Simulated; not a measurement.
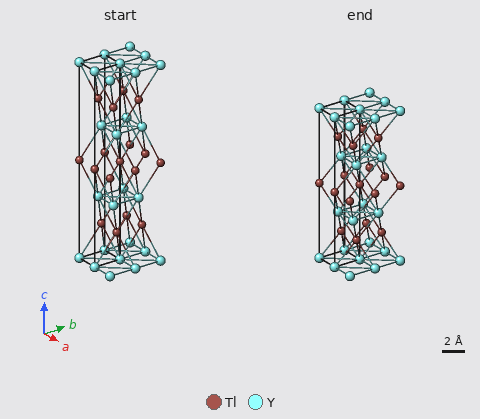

The structure of crystalline YTl (a generated structure, set up in R-3m) before (left) and after (right) a relaxation, at one scale.

Style: ball-and-stick. Shown: the conventional cell (3 times the calculation's cell), repeated 2 × 2 × 1 with one cell outlined, slightly off an axis. Lengths and directions refer to the drawn axes.

Case: In → Y on all its sites, cell and atoms relaxed.

These are results of an electronic-structure code, DFT PBEsol, scalar-relativistic, plane waves, PAW, not measurements.

Input
```yaml
crystal:
  lattice:
    - [1.869977364, 1.0796319345, 6.1314695869]
    - [-1.869977364, 1.0796319345, 6.1314695869]
    - [0.0, -2.159263869, 6.1314695869]
  atoms:
    - { symbol: Tl, position: [0.5, 0.5, 0.5] }
    - { symbol: "Y", position: [0.0, 0.0, 0.0] }
basis:
  ecutwfc: 420
kpoints:
  mp_grid: { grid: [15, 15, 15] }
hamiltonian:
  xc: pbesol
scf:
  occupations: { method: gaussian, width: 0.1 }
output:
  forces: true
  stress: true
  eigenvalues: true
relax:
  adjacent_minimum: "off"
  f_tol: 0.01
  max_steps: 60
  cell: { stress_tol: 0.1 }
```

Describe what moved and what it gained.

After 7 accepted moves (8 points after the start) the energy has fallen by 449 meV per atom. All forces vanish by symmetry, so only the cell relaxes. Pressure: −7.66 GPa at the start and −0.01 GPa at the end. At 1 point the geometry stayed and the basis and grid were re-selected for the new cell (energy shift of 0.5 meV per atom at most each time). No atom moves by more than 0.005 Å relative to the cell. Cell: a = b 3.740 → 3.720 Å (−0.5 %), c 18.394 → 14.073 Å (−23.5 %). Volume −24.3 %. Among the contacts that change: Tl1–Y2 3.750 → 3.180 Å, Y2–Y2 3.740 → 3.720 Å. Among the angles between lasting bonds that change: Y2–Tl1–Y2 59.8° → 71.6°, Y2–Tl1–Y2 120.2° → 108.4°. The space group stays R-3m (No. 166).

The PBEsol cell relaxation behind this (2 atoms in its input) took 3.1 min on one thread (processor not recorded). The program was a development build.
